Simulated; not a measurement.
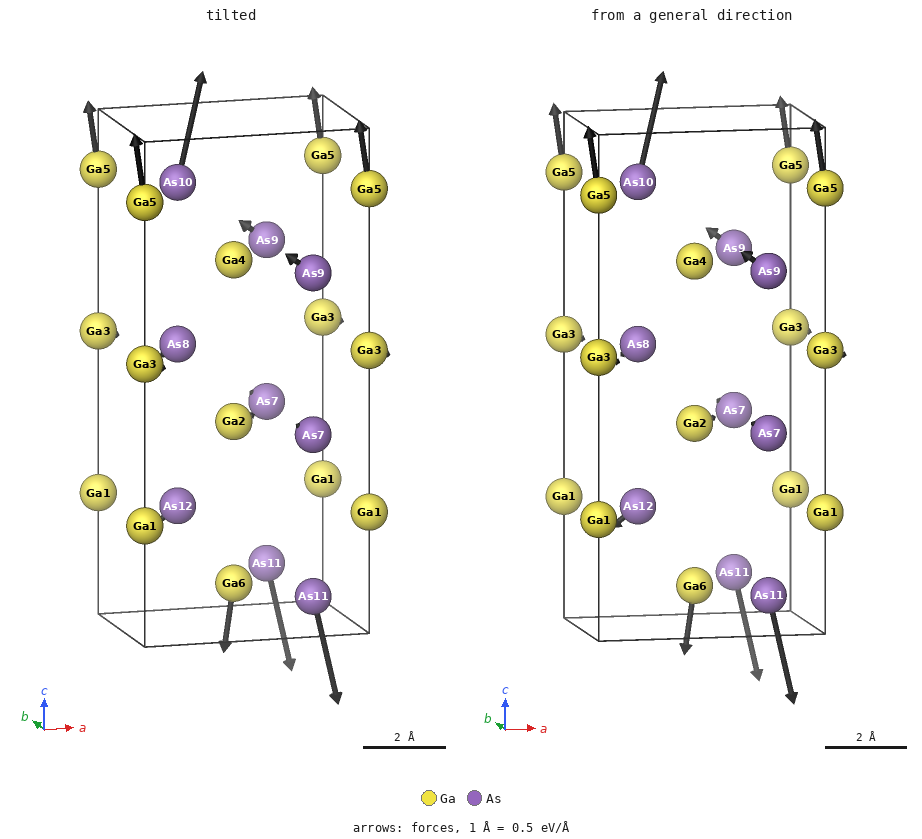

Drawn in the spheres-only manner and seen slightly off an axis and from a general direction. The lines enclose the simulation cell; boundary atoms appear with their images. The arrows are the computed forces on the atoms.

System: GaAs. Calculation details: unnamed code, DFT PBE, scalar-relativistic, plane waves, PAW; 420 eV cutoff, a 6×8×3 grid in reciprocal space, Gaussian smearing of 0.03 eV, no spin polarisation.

### Do the forces show a relaxed structure?

No. The atoms still feel forces of up to about 1.2 eV/Å, far above a usual threshold of 0.01 to 0.03 eV/Å.

### On which atom is the force largest?

As10 and As11, about 1.2 eV/Å.

Its origin is a structure as deposited in the Crystallography Open Database. The crystal was then opened or pressed together across a cut. A calculation with the program used it as input.

Run time: the PBE single point behind this (12 atoms in its input) needed 74 s (wall time) on 2 threads of AMD EPYC 7R43 (Zen 3), with a peak memory of 1.2 GiB. The host was shared, and the program was a development build.
